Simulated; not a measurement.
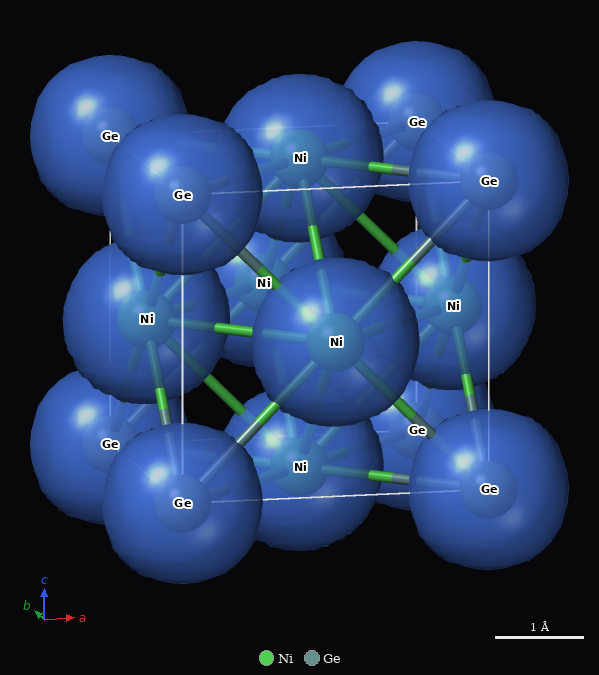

The picture shows: Ni3Ge. Isosurface of the valence electron density at 0.5 e/Å³ (blue), seen slightly off an axis. Sticks mark near contacts.

Space group Pm-3m; a cell that goes back to a database of computed crystals (as listed there, or changed since), not necessarily the ambient phase; computed pressure about −15 GPa in this cell; computed without spin polarisation.

Theory: DFT LDA, scalar-relativistic, plane waves, PAW.

What does this surface tell about the bonding?

At this value the density breaks into separate islands; it holds about 85 % of the electrons treated as valence (semicore included). It bridges none of the near contacts. It is pinched off along the shortest Ni–Ni (2.53 Å) and Ni–Ge (2.53 Å) contacts. On the grid the lowest density along these lines, outside the cores, is 0.31 e/Å³ (Ni–Ni, 2.53 Å) and 0.34 e/Å³ (Ni–Ge, 2.53 Å).

Does the calculation give a band gap?

It is gapless in this calculation (a metal or semimetal).

The LDA single point behind this (4 atoms in its input) needed 1.8 min of wall time on one thread of Intel Xeon Platinum 8175M (Skylake/Cascade Lake), with a peak memory of 0.53 GiB. The host was shared with other jobs. The program was a development build.
